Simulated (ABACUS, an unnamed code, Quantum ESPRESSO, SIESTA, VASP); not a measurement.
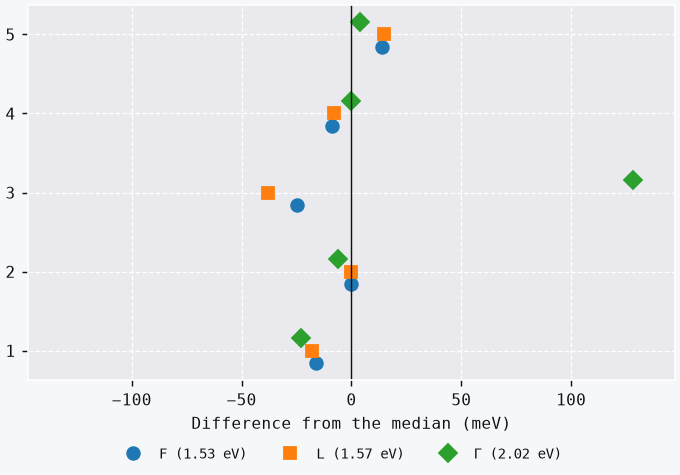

Lowest conduction level at each named k point, counted from the valence-band top at Z, for MoS₂, space group R3m (No. 160), 3 atoms in the primitive cell; a = 3.160 Å, c = 18.450 Å (hexagonal axes). Five programs ran PBE (no spin polarisation, no spin-orbit coupling) on the same cell and 10×10×10 k mesh. The plot shows each result less the median of the plane-wave and all-electron runs, which the legend gives. In reduced coordinates of the cell that was run, F is (0.5, 0.5, 0), L is (0.5, 0, 0) and Z is (0.5, 0.5, 0.5). The cell is at 5 GPa in VASP. The smallest gap over all k points computed is less than these values: 0.97 eV in VASP, from the valence top at Z to the conduction bottom at (−0.2, 0.2, 0) in reduced coordinates.

Question: The programs are ABACUS LCAO, unnamed-code LAPW, Quantum ESPRESSO, SIESTA and VASP. Which number lies farthest out, and which program is it likely to be?

Answer: Number 3, off by +128 meV at Γ; it is SIESTA (local basis). The numbers: 1 ABACUS LCAO; 2 unnamed-code LAPW; 3 SIESTA; 4 Quantum ESPRESSO; 5 VASP.

The plane-wave and all-electron programs (VASP, Quantum ESPRESSO and unnamed-code LAPW) agree within 24 meV at these points. ABACUS LCAO departs by up to −23 meV (at Γ) and SIESTA departs by up to +128 meV (at Γ).

```
         program          kind  valence electrons  F (eV)  L (eV)  Γ (eV)
     ABACUS LCAO   local basis                 26   1.511   1.554   2.000
    unnamed LAPW  all-electron                  –   1.527   1.572   2.017
          SIESTA   local basis                 26   1.502   1.534   2.151
Quantum ESPRESSO   plane waves                 26   1.518   1.564   2.023
            VASP   plane waves                 26   1.541   1.587   2.027
```

Settings. PseudoDojo NC SR 0.4.1 PBE standard, DZP LCAO (the cutoffs set its grid) basis, Fermi-Dirac smearing of 0.05 eV (ABACUS). all-electron LAPW, Fermi-Dirac smearing of 0.05 eV (unnamed code). PseudoDojo 0.4 standard (PBE files), Fermi-Dirac smearing of 0.05 eV (SIESTA). SSSP 1.3 efficiency PBE, 816 eV cutoff, Fermi-Dirac smearing of 0.05 eV (Quantum ESPRESSO 7.5). VASP PAW PBE potentials, release 64 (Mo_sv, S), 520 eV cutoff, Fermi-Dirac smearing of 0.05 eV (VASP).

Spin-orbit coupling is left out, which matters for Mo. LDA, GGA and most meta-GGA functionals understate gaps. ABACUS LCAO and SIESTA: the basis of atomic orbitals isn't converged, which shifts gaps and empty levels. ABACUS LCAO: the atomic orbitals were generated for these runs and aren't a published set.

Cost of the runs:

- VASP: on 1 core of an Intel Xeon Platinum 8559C (Emerald Rapids), started by `mpirun -np 1 vasp_std > vasp.out`.
- ABACUS: on 4 cores (one MPI rank each) of an Intel Xeon at 2.8 GHz (Skylake/Cascade Lake), started by `OMP_NUM_THREADS=1 mpirun -np 4 abacus > log`.
- unnamed code: 51 s of wall time on 2 threads of an Arm Neoverse V2, started by `dft run input.yaml --threads 2 --pin off --max-ram 8192MiB --backend cpu --events-out ev --progress --plain --runs-dir out`.
- Quantum ESPRESSO: on 2 threads of an AMD EPYC 9R14 (Zen 4), started by `OMP_NUM_THREADS=2 pw.x -in pw.in > pw.out`.
- SIESTA: on 1 thread of an Arm Neoverse V1, started by `siesta < MoS2.fdf > MoS2.out 2>&1`.

Each time is that of a single run on a shared host, so it is rough. A run may also have computed things that aren't shown. The unnamed code was a development build.
